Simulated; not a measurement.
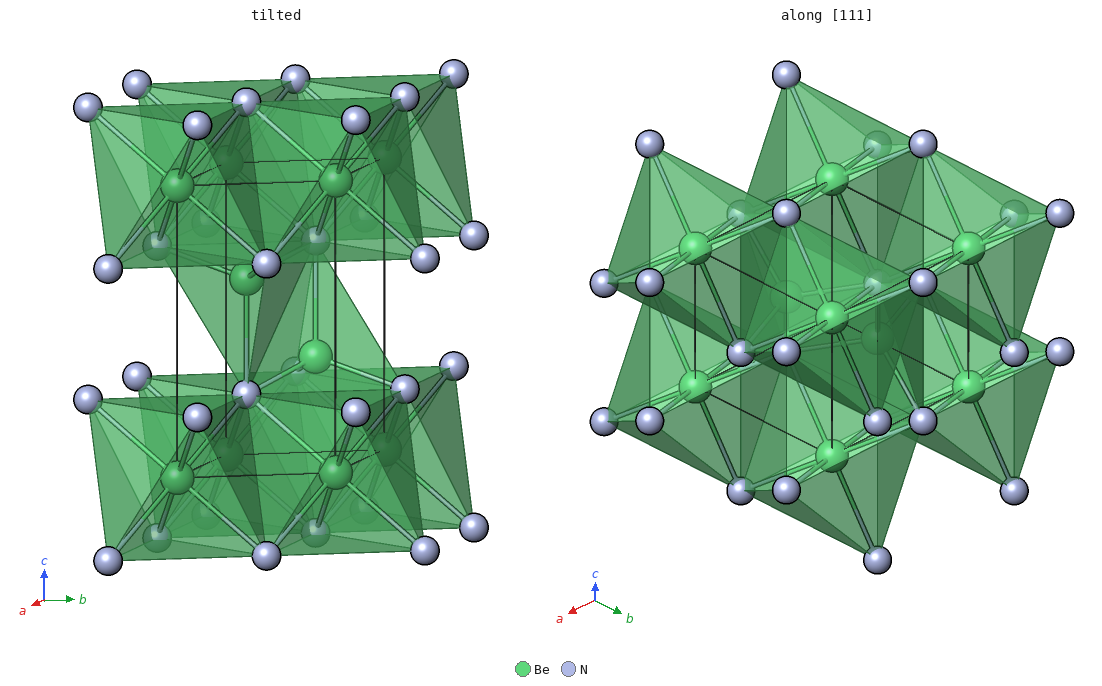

Crystal structure, polyhedral style, seen slightly off an axis and along [111]. One conventional unit cell is framed, with atoms on its boundary repeated. Some atoms of the next cells are drawn as well. Cell: a = 2.818 Å, b = 2.818 Å, c = 5.134 Å, α = 90.00°, β = 90.00°, γ = 120.00°.

What is this?

- The structure is one of Be3N2.
- The lattice is primitive hexagonal and the space group P-3m1 (No. 164).
- It has 5 atoms to the cell (3 Be, 2 N).
- The N atoms are each bonded to seven Be at about 1.7 to 2.1 Å. Be takes two kinds of site: 1a with six N in a distorted octahedral arrangement at about 2.1 Å; 2d with four N in a distorted tetrahedral arrangement at about 1.7 to 2.0 Å.
- The bonds build a three-dimensional framework.

Provenance: a structure listed in the Materials Project. The cell was then strained or its atoms displaced on purpose. It was run through an electronic-structure code as a DFT input.

At this level of theory the cell isn't at rest (stretched, at -17 GPa and force components up to 0.7 eV/Å), so its distances can differ from those at equilibrium, the more so the softer the solid.

The PBEsol single point behind this (5 atoms in its input) needed 0.87 s (wall time) on one thread (processor not recorded). The program was a development build.
